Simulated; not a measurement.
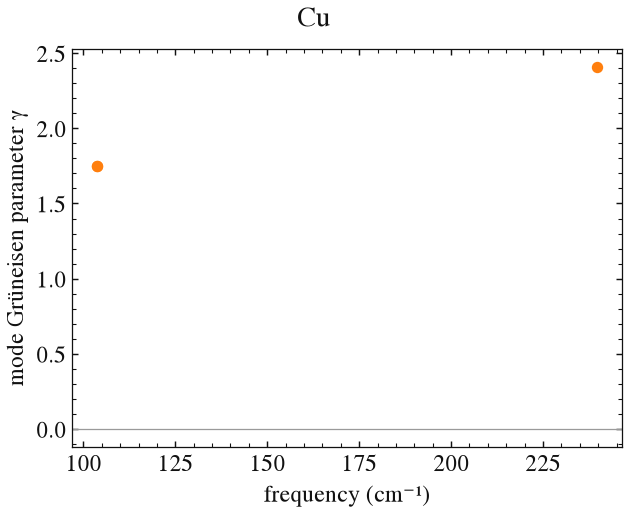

The picture above shows the mode Grüneisen parameters against frequency for Cu, space group P6_3/mmc (No. 194).

Structure:
```
CELL_PARAMETERS angstrom
2.56426 0.00000 0.00000
-1.28213 2.22071 0.00000
0.00000 0.00000 4.20697
ATOMIC_POSITIONS crystal
Cu 0.33333 0.66667 0.25000
Cu 0.66667 0.33333 0.75000
```

How it was computed, with an electronic-structure code: mode Grüneisen parameters, minus d ln(frequency) over d ln(volume), from cells at 0.98 and 1.02 times the rest volume with shape and atoms relaxed, modes matched by rank; plane waves with PAW datasets, Γ-centred k mesh. Level: PBE, no spin polarisation.

wave cutoff 420 eV; k mesh 18×18×10; occupations Fermi–Dirac; smearing width 0.15 eV; phonon method linear response; q mesh 1×1×1.

### What range do the mode Grüneisen parameters cover, and does any mode soften under pressure?

They run from 1.75 to 2.41; none is negative, so every mode shown stiffens under compression.

Note: metal sensitive to the k mesh.

The computed values:

```tsv
at	frequency (cm⁻¹)	γ
(0 0 0)	103.8	1.75
(0 0 0)	103.8	1.75
(0 0 0)	239.6	2.41
```

Wall times: PBE fixed-volume relaxation (2 runs, 2 atoms), 15 to 19 s each; PBE cell relaxation (2 atoms), 25 s; PBE phonon run (3 runs), 55 to 59 s each. They ran on one thread of AMD EPYC 7R43 (Zen 3). This isn't a like-for-like benchmark. The hosts were shared with other jobs. The program was a development build.
